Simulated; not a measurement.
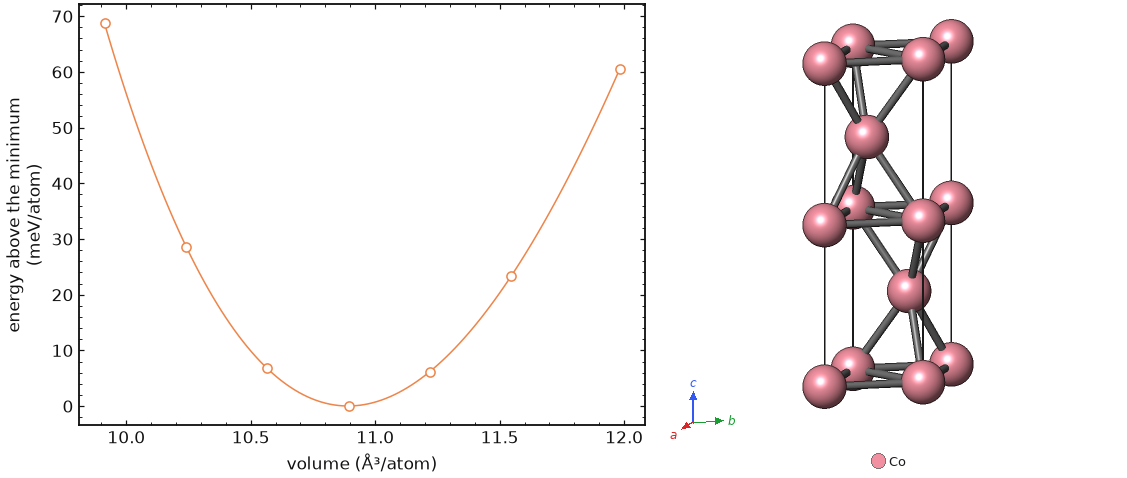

Caption: Energy above the minimum against volume for Co, space group P6_3/mmc (No. 194). The conventional cell is drawn beside the plot.

A third-order Birch–Murnaghan fit gives V0 = 10.89 Å³/atom, B0 = 211 GPa and B′ = 4.5. The energy above the minimum is 68.7 meV/atom at volume 9.913 Å³/atom and 60.5 meV/atom at 11.982 Å³/atom; the lowest computed point is at volume 10.893 Å³/atom (0.1 meV/atom). The solid is metallic at every point.

Calculation: third-order Birch-Murnaghan fit to density functional energies at scaled volumes of the given relaxed cell, shape and atoms relaxed at each volume (as far as symmetry leaves them free); energies count from the fitted minimum; plane waves with PAW datasets, Γ-centred k mesh. Level: PBE, collinear spin. The state reached is ferromagnetic.

- wave cutoff: 420 eV
- k mesh: 21×21×6
- occupations: Gaussian
- smearing width: 0.1 eV

Starting cell:
```yaml
crystal:
  lattice:
    - [2.49412, 0.00000, 0.00000]
    - [-1.24706, 2.15997, 0.00000]
    - [0.00000, 0.00000, 8.08797]
  atoms:
    - { symbol: Co, position: [0.00000, 0.00000, 0.00000] }
    - { symbol: Co, position: [0.33333, 0.66667, 0.25000] }
    - { symbol: Co, position: [0.00000, 0.00000, 0.50000] }
    - { symbol: Co, position: [0.66667, 0.33333, 0.75000] }
```

Wall times with 4 atoms in the input, where recorded: PBE fixed-volume relaxation (6 runs), 1.7 to 3.2 min each; PBE cell relaxation, 5.8 min. They ran on one thread of Arm Neoverse V2. The times give a sense of scale, and aren't a controlled comparison. The hosts were shared with other jobs. The program was a development build.
